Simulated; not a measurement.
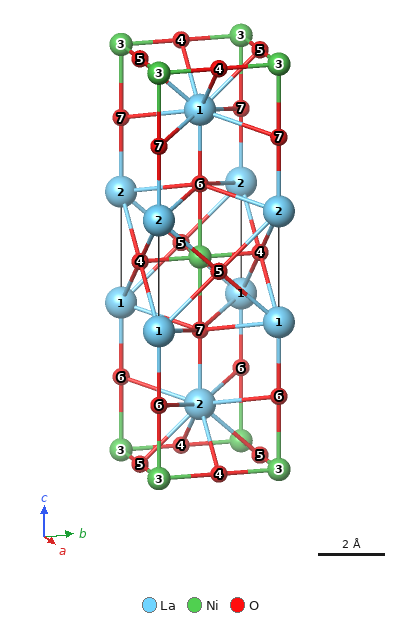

**Figure 1.** The structure as given in the input (ball-and-stick view of the cell 2 times as large as that of the calculation, set on its symmetry axes, seen slightly off an axis; atoms are numbered from 1 in the order of the input).

Single-point calculation, with input and output: La2NiO4 (part 1 of 2)

The run: single-point calculation of La2NiO4 (I4/mmm, 7 atoms in the cell). Method and program: DFT r2SCAN, scalar-relativistic, plane waves, PAW, spin-polarised.

The structure derives from an entry of the Crystallography Open Database. Figures and captions count atoms from 1; the log counts them from 0 in places.

**Output**
```
basis.fft_grid_basis auto: the FFT boxes are laid along the combinations [[1, -1, 0], [0, 1, 0], [1, 0, 1]] of the cell's own vectors, 5.447, 6.949 and 3.851 Å long. The dense box has 40×54×30 points. Along the cell's own vectors, as sized, it would have 54×54×54, 2.43 times as many. Of the 16 symmetry operations that the crystal satisfies within crystal.symmetry.tolerance (time reversal apart; of a slab, those that keep its plane) the dense box along the cell's own vectors carries 16, and the one as laid loses 14 of those. basis.fft_grid_basis: typed keeps the cell's own vectors: state it where this run's energies or levels are differenced outside the engine with another run's, or held beside a run that keeps those vectors. Those combinations have planes normal to reciprocal vector 3, as the cell's own vectors have. Each planar average written beside output.write_density, output.write_potential has a row for each plane of the box: 30. The volumetric files lie along those combinations, not along the cell's own vectors: a cube or XSF file states them, and fields.json those of NumPy files.
La: projections on atomic orbitals take those of the free atom [Kr 4d10] 4f0 5s2 5p6 5d1 6s2, of charge +0.00 (hamiltonian.pseudopotentials.projection_atoms); the dataset's partial waves leave at most 1.9e-5 of an orbital's norm unspanned inside its sphere
Engine: dft, x86_64-unknown-linux-gnu
Pseudopotentials: kind: paw
Pseudopotential: La, paw, valence charge 11, recommended cutoff 500 eV (meta_gga), La.paw
Pseudopotential: Ni, paw, valence charge 18, recommended cutoff 500 eV (meta_gga), Ni.paw
Pseudopotential: O, paw, valence charge 6, recommended cutoff 500 eV (meta_gga), O.paw
Functional definition: r2SCAN
  parameter k0 = 0.174
  parameter k1 = 0.065
  parameter a1 = 4.9479
  exchange = r2scan_x(k0 = k0, k1 = k1, a1 = a1)
  correlation = r2scan_c
Crystal: 7 atoms, lattice volume = 94.834 Å³
Basis set: ecut = 500 eV, 2379 PW (Γ), FFT grids on a1−a2, a2, a1+a3, exchange–correlation on 160×216×120 points (64 copies of the dense FFT grid, shifted against one another)
Bands: 40, of which v1, the nominal top of the filled ones, is band 32 counted from 1 (31 counted from 0)
Symmetry: 16 space group operations
Space group: I4/mmm (ITA 139), of the structure as read, at distance tolerance 4.6e-5 Å
Magnetic group: BNS 139.531 (UNI 1191), of the structure as read, at distance tolerance 4.6e-5 Å
k-points: 102 of 1000
Non-local potential: La, projectors of the file, l = 0: 3, l = 1: 2, l = 2: 2, l = 3: 3
Non-local potential: Ni, projectors of the file, l = 0: 3, l = 1: 2, l = 2: 3, l = 3: 1
Non-local potential: O, projectors of the file, l = 0: 2, l = 1: 2, l = 2: 1
PAW form: soft (Blöchl's): semilocal exchange-correlation on the pseudo side does not see the compensation charge
PAW frozen core: La, regenerated for the run's functional (the file was generated under x = pbe(κ = 0.804, μ = 0.2195149727645171), c = pbe(β = 0.06672455060314922))
PAW frozen core: Ni, regenerated for the run's functional (the file was generated under x = pbe(κ = 0.804, μ = 0.2195149727645171), c = pbe(β = 0.06672455060314922))
PAW frozen core: O, regenerated for the run's functional (the file was generated under x = pbe(κ = 0.804, μ = 0.2195149727645171), c = pbe(β = 0.06672455060314922))
PAW one-centre angular grid: La, 974 points (default); XC on 160 Gauss nodes
PAW one-centre angular grid: Ni, 590 points (default); XC on 160 Gauss nodes
PAW one-centre angular grid: O, 302 points (default); XC on 160 Gauss nodes
Initial density: superposition of atomic densities (chi_scale 0.1, normalization cell, long waves kept (reshape's long-wave potential 0.05 eV rms))
Starting moments: Σ|m| = 2 μB on 1 of 7 sites
Initial wavefunctions: pseudopotential atomic-orbital guess
Functional: x = r2scan, c = r2scan; τ floored in thin density (d = 2e-4 eV/Å³)
SCF iter   1: F=—  HF=-20656.215305 eV  |F-HF|=—  |Δ(HF+E_count)|=         —  Δρ=5.67e-2 (↑3.00e-2 ↓5.67e-2)  dr2=3.20e0  dr2_τ=3.34e-2  dr2_m=3.73e-1  M=1.775 μB ∫|m|=1.828 μB  β_m=1.00  ethr=3.10e-3  ⟨swp⟩=4.6  Hψ=28555  notcnv=0
Mixer restart at iter 1: flushing history
preconditioner: auto → Kerker (q_TF=auto, 2.555 Å⁻¹)  [metal: Δε(μ)=0.012 eV  Ē_g=11.179 eV  σ=0.050 eV  W_gap=0.13  n_scr=32 (ndim 8)  ℏωp=27.5 eV  f_vac=0.000  D(μ)=2.35/eV (n_scr^D=12)]
spin=Collinear: Kerker preconditioning applied to the charge; magnetization (m = ρ↑ − ρ↓) channel mixes plain (no charge-response kernel on spin).
SCF iter   2: F=—  HF=-20657.605223 eV  |F-HF|=—  |Δ(HF+E_count)|=    1.39e0  Δρ=2.46e-2 (↑2.31e-2 ↓2.46e-2)  dr2=9.31e-1  dr2_τ=1.82e-2  dr2_m=3.58e-2  M=1.894 μB ∫|m|=1.973 μB  β_m=1.00  ethr=3.10e-3  ⟨swp⟩=3.1  Hψ=18145  notcnv=0  defer=532  κ⁻¹=1.0e0(r=1)
SCF iter   3: F=—  HF=-20658.385067 eV  |F-HF|=—  |Δ(HF+E_count)|=   7.80e-1  Δρ=1.52e-2 (↑1.50e-2 ↓1.52e-2)  dr2=4.59e-1  dr2_τ=6.91e-3  dr2_m=2.03e-3  M=1.942 μB ∫|m|=2.027 μB  β_m=1.00  ethr=1.45e-3  ⟨swp⟩=2.9  Hψ=10553  notcnv=0  defer=525  κ⁻¹=9.0e-2(r=2)
SCF iter   4: F=—  HF=-20658.952105 eV  |F-HF|=—  |Δ(HF+E_count)|=   5.67e-1  Δρ=7.43e-3 (↑7.43e-3 ↓7.39e-3)  dr2=1.60e-1  dr2_τ=2.13e-3  dr2_m=1.76e-3  M=1.966 μB ∫|m|=2.052 μB  β_m=1.00  ethr=7.17e-4  ⟨swp⟩=3.5  Hψ=17369  notcnv=0  defer=530  κ⁻¹=2.2e-2(r=3)
SCF iter   5: F=—  HF=-20658.932622 eV  |F-HF|=—  |Δ(HF+E_count)|=         —  Δρ=4.13e-3 (↑3.35e-3 ↓4.13e-3)  dr2=3.69e-2  dr2_τ=3.42e-4  dr2_m=2.83e-3  M=1.994 μB ∫|m|=2.078 μB  β_m=1.00  ethr=2.49e-4  ⟨swp⟩=4.1  Hψ=18315  notcnv=0  defer=540
Mixer restart at iter 5: flushing history
SCF iter   6: F=—  HF=-20658.993772 eV  |F-HF|=—  |Δ(HF+E_count)|=   6.12e-2  Δρ=2.37e-3 (↑2.37e-3 ↓2.35e-3)  dr2=2.18e-2  dr2_τ=1.60e-4  dr2_m=2.11e-5  M=1.992 μB ∫|m|=2.074 μB  β_m=1.00  ethr=5.77e-5  ⟨swp⟩=2.1  Hψ=13216  notcnv=0  defer=566  κ⁻¹=1.0e0(r=1)
SCF iter   7: F=—  HF=-20659.053136 eV  |F-HF|=—  |Δ(HF+E_count)|=   5.94e-2  Δρ=1.47e-3 (↑1.45e-3 ↓1.47e-3)  dr2=1.16e-2  dr2_τ=5.78e-5  dr2_m=2.92e-5  M=1.988 μB ∫|m|=2.071 μB  β_m=1.00  ethr=3.41e-5  ⟨swp⟩=1.5  Hψ=8869  notcnv=0  defer=585  κ⁻¹=1.4e-1(r=2)
SCF iter   8: F=—  HF=-20659.080183 eV  |F-HF|=—  |Δ(HF+E_count)|=   2.70e-2  Δρ=1.04e-3 (↑1.04e-3 ↓6.68e-4)  dr2=3.05e-3  dr2_τ=1.68e-5  dr2_m=1.45e-4  M=1.973 μB ∫|m|=2.060 μB  β_m=1.00  ethr=1.81e-5  ⟨swp⟩=1.9  Hψ=12427  notcnv=0  defer=585  κ⁻¹=4.8e-2(r=3)
SCF iter   9: F=—  HF=-20659.078065 eV  |F-HF|=—  |Δ(HF+E_count)|=   2.12e-3  Δρ=5.38e-4 (↑4.69e-4 ↓5.38e-4)  dr2=9.77e-4  dr2_τ=9.58e-6  dr2_m=1.35e-5  M=1.970 μB ∫|m|=2.056 μB  β_m=1.00  ethr=4.77e-6  ⟨swp⟩=2.1  Hψ=12054  notcnv=0  defer=583  κ⁻¹=3.8e-2(r=4)
SCF iter  10: F=—  HF=-20659.077379 eV  |F-HF|=—  |Δ(HF+E_count)|=   6.86e-4  Δρ=4.39e-4 (↑4.15e-4 ↓4.39e-4)  dr2=4.14e-4  dr2_τ=5.44e-6  dr2_m=6.56e-6  M=1.968 μB ∫|m|=2.054 μB  β_m=1.00  ethr=1.53e-6  ⟨swp⟩=2.3  Hψ=12813  notcnv=0  defer=591  κ⁻¹=3.1e-3(r=5)
SCF iter  11: F=—  HF=-20659.079369 eV  |F-HF|=—  |Δ(HF+E_count)|=   1.99e-3  Δρ=2.45e-4 (↑2.45e-4 ↓2.12e-4)  dr2=1.60e-4  dr2_τ=1.61e-6  dr2_m=5.58e-6  M=1.969 μB ∫|m|=2.055 μB  β_m=1.00  ethr=6.46e-7  ⟨swp⟩=2.7  Hψ=14156  notcnv=0  defer=591  κ⁻¹=9.2e-4(r=6)
SCF iter  12: F=—  HF=-20659.079993 eV  |F-HF|=—  |Δ(HF+E_count)|=   6.24e-4  Δρ=1.32e-4 (↑1.32e-4 ↓1.20e-4)  dr2=5.51e-5  dr2_τ=4.27e-7  dr2_m=7.30e-7  M=1.970 μB ∫|m|=2.055 μB  β_m=1.00  ethr=2.50e-7  ⟨swp⟩=2.0  Hψ=13585  notcnv=0  defer=590  κ⁻¹=2.1e-4(r=7)
SCF iter  13: F=—  HF=-20659.080092 eV  |F-HF|=—  |Δ(HF+E_count)|=   9.88e-5  Δρ=7.90e-5 (↑7.90e-5 ↓5.57e-5)  dr2=1.53e-5  dr2_τ=1.00e-7  dr2_m=1.15e-6  M=1.971 μB ∫|m|=2.056 μB  β_m=1.00  ethr=8.61e-8  ⟨swp⟩=2.0  Hψ=14694  notcnv=0  defer=584  κ⁻¹=5.3e-5(r=8)
SCF iter  14: F=—  HF=-20659.080091 eV  |F-HF|=—  |Δ(HF+E_count)|=   9.98e-7  Δρ=6.29e-5 (↑6.29e-5 ↓3.32e-5)  dr2=4.21e-6  dr2_τ=5.13e-8  dr2_m=4.99e-7  M=1.970 μB ∫|m|=2.055 μB  β_m=1.00  ethr=2.40e-8  ⟨swp⟩=2.0  Hψ=14697  notcnv=0  defer=584  κ⁻¹=5.9e-5(r=8)
SCF iter  15: F=—  HF=-20659.080093 eV  |F-HF|=—  |Δ(HF+E_count)|=   2.19e-6  Δρ=4.03e-5 (↑4.03e-5 ↓2.27e-5)  dr2=1.69e-6  dr2_τ=2.30e-8  dr2_m=1.85e-7  M=1.970 μB ∫|m|=2.055 μB  β_m=1.00  ethr=6.57e-9  ⟨swp⟩=1.6  Hψ=9187  notcnv=0  defer=587  κ⁻¹=7.2e-5(r=8)
SCF iter  16: F=—  HF=-20659.080095 eV  |F-HF|=—  |Δ(HF+E_count)|=   2.03e-6  Δρ=1.30e-5 (↑1.30e-5 ↓1.19e-5)  dr2=2.16e-7  dr2_τ=4.31e-9  dr2_m=1.25e-8  M=1.970 μB ∫|m|=2.055 μB  β_m=1.00  ethr=2.64e-9  ⟨swp⟩=2.0  Hψ=13786  notcnv=0  defer=590  κ⁻¹=2.2e-5(r=8)
SCF iter  17: F=—  HF=-20659.080097 eV  |F-HF|=—  |Δ(HF+E_count)|=   1.38e-6  Δρ=4.12e-6 (↑4.02e-6 ↓4.12e-6)  dr2=2.56e-8  dr2_τ=4.02e-10  dr2_m=1.46e-10  M=1.970 μB ∫|m|=2.055 μB  β_m=1.00  ethr=3.37e-10  ⟨swp⟩=2.0  Hψ=14700  notcnv=0  defer=591  κ⁻¹=1.5e-5(r=8)
SCF iter  18: F=-20659.080097 eV  HF=-20659.080097 eV  |F-HF|=1.24e-8  |Δ(HF+E_count)|=   2.90e-7  Δρ=5.20e-6 (↑2.65e-6 ↓5.20e-6)  dr2=3.00e-8  dr2_τ=2.10e-10  dr2_m=3.54e-9  M=1.970 μB ∫|m|=2.055 μB  ethr=4.00e-11  ⟨swp⟩=17.0  Hψ=64606  notcnv=0
SCF 1 converged in 18 iterations: F = -20659.080097 eV  dr2 = 3.00e-8
  greatest PAW one-centre occupation: 1.003 electrons in one spin orbital (limit 2), on the Ni atom at site 2 (counted from 0), in its partial waves of l = 1
```

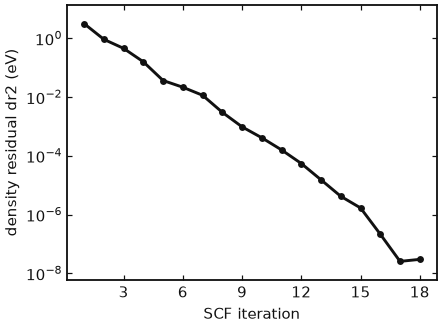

**Figure 2.** Convergence of the self-consistent field: density residual dr2 against the SCF iteration. The residual falls almost steadily, with no more than small rises.

```
this state was not tested for a lower state beside it, because the mixer in use, unlike msr1, does not test its closes by its own steps (another_mixer; see scf.mixing.algorithm and scf.lower_state_search)
SCF converged after 18 iterations
Magnetization: 1.9702 μB (32.9851 up, 31.0149 down)
Absolute magnetization: 2.0555 μB (∫|ρ↑−ρ↓|, with the PAW one-centre terms)
Spin contamination: 0.0092 ħ² per cell (⟨S²⟩ above its minimum at these occupations)
Per-site moments (μB) at R_I (Å): [(0.000374167825359017, 0.9647216429408011), (0.00037416782535891436, 0.9647216429408016), (1.5876314716907791, 0.7943309846175), (0.09192007472603003, 0.7943309846175), (0.09192007472602985, 0.7943309846175), (0.06831927480976918, 0.9512347403239632), (0.06831927480976896, 0.9512347403239629)]
Free energy (F): -20659.080097 eV
Harris-Foulkes:  -20659.080097 eV  (|F-HF|=1.24e-8)
Internal energy: -20659.079300 eV  (E = F + TS)
E sigma→0 (E₀):  -20659.079698 eV
Entropy (-TS):   -0.000797 eV (-0.114 meV/atom)
Fermi energy:    14.230360 eV
--- Per-component energies (eV) ---
  E_band       = -373.350205
  E_kinetic    = 1365.806888
  E_local      = -7268.220221  (includes V_loc(G=0)·N_el)
  E_nonlocal   = 1025.287620
  E_hartree    = 3074.499796
  E_xc         = -638.896156
  E_vxc        = -862.140889  (∫ρ·V_xc dr)
  E_paw        = -13161.226958  (= ΣΔE_a)
  E_vpaw       = -834.473828  (= ΣTr[D̂ρ^β])
  E_aug_tail   = 0.004462  (compensation charges beyond the density's cutoff)
  E_vtau       = 51.392749  (kinetic-family band-sum trace: ∫τ·v_τ [+ j·A + Jᵃ·Aᵃ] dr)
  E_ewald      = -5056.043923
  E_core_change = -0.290807  (= ΣΔE_core)
  E_smearing   = -0.000797  (= −TS)
  E_closure    = 0.000000  (closes the sum)
  Σ components = -20659.080097   (vs F -20659.080097, Δ=0.00e0)
--- Forces (eV/Å), atoms counted from 1 ---
  atom   1  La    -0.00000000    -0.00000000     0.05684238
  atom   2  La    -0.00000000     0.00000000    -0.05684238
  atom   3  Ni    -0.00000000     0.00000000     0.00000000
  atom   4  O      0.00000000     0.00000000     0.00000000
  atom   5  O      0.00000000     0.00000000     0.00000000
  atom   6  O     -0.00000000    -0.00000000    -0.36987520
  atom   7  O      0.00000000    -0.00000000     0.36987520
  max |Σ_I F_I| component: 1.11e-16 eV/Å
--- Stress (GPa, compression-positive) ---
        0.875844       0.000000       0.000000
        0.000000       0.875844      -0.000000
       -0.000000       0.000000      -3.859115
  P = ⅓ Tr σ = -0.7025 GPa (-7.025 kbar)
--- Band table (eV; the first three rows and the last of 204) ---
```

Time and hardware: the r2SCAN single point behind this (7 atoms in its input) took 28 s of wall time on 4 threads of AMD EPYC 9R45 (Zen 5), with a peak memory of 1.3 GiB. Launch command: `dft run input.yaml --threads 4 --pin off --max-ram 8192MiB --backend cpu --events-out ev --progress --plain --runs-dir out`. The host was shared, so the time is rough. The program was a development build.
